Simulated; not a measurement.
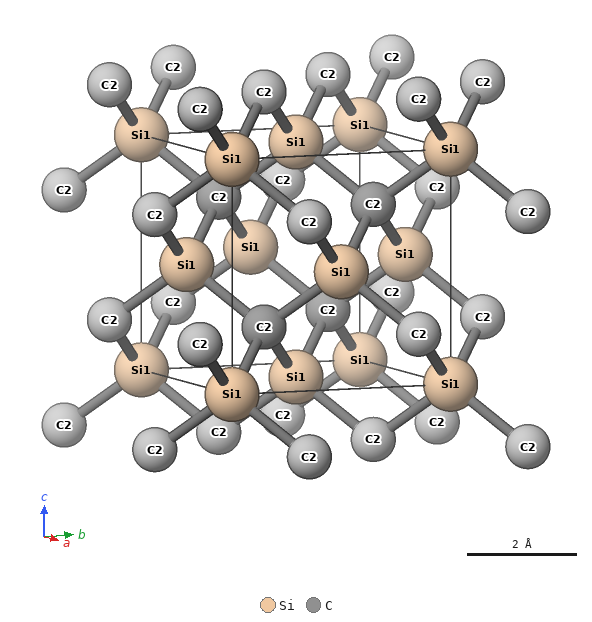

Fig. 1: The input geometry of run A (ball-and-stick view of the cell 4 times as large as that of the calculation, set on its symmetry axes, seen slightly off an axis; neighbours outside the cell are drawn fainter; atoms are numbered from 1 in the order of the input). Near neighbours in the crystal (not all of them lie inside the picture): Si has 4 C at 1.89 Å; C has 4 Si at 1.89 Å.

**Two runs on SiC**

System: SiC (2 atoms in the cell).
Method of run A: DFT PBEsol, scalar-relativistic, plane waves, PAW, no spin polarisation.

The structure derives from an entry of the Crystallography Open Database. Text and figures count atoms from 1; the logs count them from 0 in places.

**The input, run A**
```yaml
crystal:
  lattice:
    - [0.0, 2.1784203227, 2.1784203227]
    - [2.1784203227, 0.0, 2.1784203227]
    - [2.1784203227, 2.1784203227, 0.0]
  atoms:
    - { symbol: Si, position: [0.0, 0.0, 0.0] }
    - { symbol: C, position: [0.25, 0.25, 0.25] }
basis:
  ecutwfc: 420
kpoints:
  mp_grid: { grid: [6, 6, 6] }
  band_path:
    path:
      - [0.0, 0.0, 0.0]
      - [-0.5, -0.5, 0.0]
      - [-0.375, -0.375, 0.25]
      - [-0.375, 0.0, 0.375]
      - [0.0, 0.0, 0.5]
      - [-0.5, -0.25, 0.25]
      - [0.0, 0.5, 0.5]
    npoints: 1
hamiltonian:
  xc: pbesol
scf:
  occupations: { method: gaussian, width: 0.02 }
  n_extra_bands: 4
output:
  forces: true
  stress: true
  eigenvalues: true
```

Launched with:
```bash
dft run input.yaml --threads 2 --pin off --max-ram 5120MiB --backend cpu --events-out ev --progress --plain --runs-dir out
```

Hardware: 2 threads of Intel Xeon (Sapphire Rapids), 64 GiB of memory available, shared host.

**Output, shortened to warnings, some set-up lines, iterations and results (run A)**
```
Basis set: ecut = 420 eV, 411 PW (Γ), exchange–correlation on 48×48×48 points (8 copies of the dense FFT grid, shifted against one another)
Symmetry: 24 space group operations
k-points: 16 of 216 (time reversal used)
Initial density: superposition of atomic densities (neutral atoms: chi_scale 0, normalization atom), corrected by the library's trained network
[...]
SCF iter   1: F=—  HF=-868.699192 eV  |F-HF|=—  |Δ(HF+E_count)|=         —  Δρ=7.74e-3  dr2=1.49e-2  ethr=1.77e-3  ⟨swp⟩=6.1  Hψ=1069  notcnv=0
SCF iter   2: F=—  HF=-868.695169 eV  |F-HF|=—  |Δ(HF+E_count)|=   4.02e-3  Δρ=2.29e-3  dr2=9.05e-4  ethr=1.86e-4  ⟨swp⟩=2.6  Hψ=347  notcnv=0
SCF iter   3: F=—  HF=-868.694915 eV  |F-HF|=—  |Δ(HF+E_count)|=   2.54e-4  Δρ=7.00e-4  dr2=6.18e-5  ethr=1.13e-5  ⟨swp⟩=2.4  Hψ=237  notcnv=0
SCF iter   4: F=—  HF=-868.694918 eV  |F-HF|=—  |Δ(HF+E_count)|=   2.98e-6  Δρ=9.51e-5  dr2=8.78e-7  ethr=7.73e-7  ⟨swp⟩=2.0  Hψ=192  notcnv=0
SCF iter   5: F=-868.694918 eV  HF=-868.694919 eV  |F-HF|=1.60e-8  |Δ(HF+E_count)|=   5.62e-7  Δρ=1.06e-5  dr2=2.54e-8  ethr=1.10e-8  ⟨swp⟩=2.2  Hψ=193  notcnv=0
SCF iter   6: F=-868.694919 eV  HF=-868.694919 eV  |F-HF|=5.63e-10  |Δ(HF+E_count)|=   8.09e-9  Δρ=2.57e-6  dr2=1.24e-9  ethr=3.18e-10  ⟨swp⟩=2.1  Hψ=414  notcnv=0
SCF 1 converged in 6 iterations: F = -868.694919 eV  dr2 = 1.24e-9
NSCF: frozen V_eff on 7 k-points
SCF converged after 6 iterations
Free energy (F): -868.694919 eV
Harris-Foulkes:  -868.694919 eV  (|F-HF|=5.63e-10)
Internal energy: -868.694919 eV  (E = F + TS)
E sigma→0 (E₀):  -868.694919 eV
Fermi energy:    10.054211 eV
--- Per-component energies (eV) ---
  E_band       = 28.189416
  E_kinetic    = 135.365084
  E_local      = -103.822300  (includes V_loc(G=0)·N_el)
  E_nonlocal   = 51.974999
  E_hartree    = 31.574513
  E_xc         = -104.624537
  E_vxc        = -109.155016  (∫ρ·V_xc dr)
  E_paw        = -594.355788  (= ΣΔE_a)
  E_vpaw       = -9.322126  (= ΣTr[D̂ρ^β])
  E_aug_tail   = 0.000011  (compensation charges beyond the density's cutoff)
  E_ewald      = -284.859561
  E_core_change = 0.052661  (= ΣΔE_core)
  E_smearing   = -0.000000  (= −TS)
  E_closure    = -0.000000  (closes the sum)
  Σ components = -868.694919   (vs F -868.694919, Δ=0.00e0)
--- Forces (eV/Å), atoms counted from 1 ---
  atom   1  Si     0.00000000    -0.00000000     0.00000000
  atom   2  C     -0.00000000     0.00000000    -0.00000000
  max |Σ_I F_I| component: 1.48e-16 eV/Å
--- Stress (GPa, compression-positive) ---
        0.042452      -0.000000      -0.000000
        0.000000       0.042452       0.000000
       -0.000000       0.000000       0.042452
  P = ⅓ Tr σ = 0.0425 GPa (0.425 kbar)
```

Run B used a changed input.

**The two runs side by side**

```tsv
quantity	run A	run B
outcome	converged	converged
free energy per atom (eV)	−434.3475	−434.0756
gap on the mesh (eV)	1.24	1.14
pressure (GPa)	0.04	0.86
largest force (eV/Å)	0.000	0.000
SCF iterations	6	6
irreducible k-points	16	16
plane waves at Γ	411	169
```

What was changed in the input?

The change (lines with − go, lines with + come):
```diff
-  ecutwfc: 420
+  ecutwfc: 250
```

The free energy of run B is 271.9 meV per atom higher, which measures how much it depends on this numerical setting. The gap on the mesh goes from 1.24 to 1.14 eV. The pressure goes from 0.04 to 0.86 GPa. More plane waves can only lower the energy of a fixed Hamiltonian, so the higher cutoff gives the lower value. The number of SCF iterations is the same. The plane waves at Γ go from 411 to 169.

**Output, shortened to warnings, some set-up lines, iterations and results (run B)**
```
Warning: basis.ecutwfc = 250 eV is below the records' recommended 420 eV, and the density's cutoff is lower with it unless basis.ecutrho_ratio is high enough to keep the records' density cutoff: compare with a run at a higher cutoff
Basis set: ecut = 250 eV, 169 PW (Γ), exchange–correlation on 32×32×32 points (8 copies of the dense FFT grid, shifted against one another)
Symmetry: 24 space group operations
k-points: 16 of 216 (time reversal used)
Initial density: superposition of atomic densities (neutral atoms: chi_scale 0, normalization atom), corrected by the library's trained network
[...]
SCF iter   1: F=—  HF=-868.167500 eV  |F-HF|=—  |Δ(HF+E_count)|=         —  Δρ=2.17e-2  dr2=6.47e-2  ethr=1.77e-3  ⟨swp⟩=5.8  Hψ=1041  notcnv=0
SCF iter   2: F=—  HF=-868.151026 eV  |F-HF|=—  |Δ(HF+E_count)|=   1.65e-2  Δρ=7.60e-3  dr2=4.58e-3  ethr=8.09e-4  ⟨swp⟩=2.7  Hψ=350  notcnv=0
SCF iter   3: F=—  HF=-868.150870 eV  |F-HF|=—  |Δ(HF+E_count)|=   1.57e-4  Δρ=4.05e-3  dr2=6.44e-4  ethr=5.72e-5  ⟨swp⟩=2.9  Hψ=243  notcnv=0
SCF iter   4: F=—  HF=-868.151220 eV  |F-HF|=—  |Δ(HF+E_count)|=   3.50e-4  Δρ=4.19e-4  dr2=6.21e-6  ethr=8.05e-6  ⟨swp⟩=2.0  Hψ=192  notcnv=0
SCF iter   5: F=—  HF=-868.151191 eV  |F-HF|=—  |Δ(HF+E_count)|=   2.83e-5  Δρ=3.16e-5  dr2=5.81e-8  ethr=7.76e-8  ⟨swp⟩=2.0  Hψ=192  notcnv=0
SCF iter   6: F=-868.151191 eV  HF=-868.151191 eV  |F-HF|=1.37e-10  |Δ(HF+E_count)|=   4.17e-8  Δρ=1.43e-6  dr2=3.26e-10  ethr=7.27e-10  ⟨swp⟩=2.2  Hψ=402  notcnv=0
SCF 1 converged in 6 iterations: F = -868.151191 eV  dr2 = 3.26e-10
NSCF: frozen V_eff on 7 k-points
SCF converged after 6 iterations
Free energy (F): -868.151191 eV
Harris-Foulkes:  -868.151191 eV  (|F-HF|=1.37e-10)
Internal energy: -868.151191 eV  (E = F + TS)
E sigma→0 (E₀):  -868.151191 eV
Fermi energy:    10.112558 eV
--- Per-component energies (eV) ---
  E_band       = 28.303376
  E_kinetic    = 135.925936
  E_local      = -101.850006  (includes V_loc(G=0)·N_el)
  E_nonlocal   = 50.193067
  E_hartree    = 31.150467
  E_xc         = -105.050936
  E_vxc        = -109.712441  (∫ρ·V_xc dr)
  E_paw        = -593.713067  (= ΣΔE_a)
  E_vpaw       = -8.554457  (= ΣTr[D̂ρ^β])
  E_aug_tail   = 0.000247  (compensation charges beyond the density's cutoff)
  E_ewald      = -284.859561
  E_core_change = 0.052661  (= ΣΔE_core)
  E_smearing   = -0.000000  (= −TS)
  E_closure    = -0.000000  (closes the sum)
  Σ components = -868.151191   (vs F -868.151191, Δ=0.00e0)
--- Forces (eV/Å), atoms counted from 1 ---
  atom   1  Si     0.00000000    -0.00000000     0.00000000
  atom   2  C     -0.00000000    -0.00000000    -0.00000000
  max |Σ_I F_I| component: 1.85e-16 eV/Å
--- Stress (GPa, compression-positive) ---
        0.855390       0.000000       0.000000
        0.000000       0.855390       0.000000
       -0.000000       0.000000       0.855390
  P = ⅓ Tr σ = 0.8554 GPa (8.554 kbar)
```

For run B: These settings are looser than, or depart from, a standard set-up, so the numbers are not reference values for this system. The k-point mesh is coarse (a preliminary or cheap run), so energies and forces are approximate. Warnings: the cutoff is below the recommended one.

Of two timed runs behind this (inputs of 2 atoms), the shorter needed 0.37 s of wall time and the longer 0.45 s, on 2 threads of Intel Xeon Platinum 8488C (Sapphire Rapids). The machines were shared with other jobs. The program was a development build.
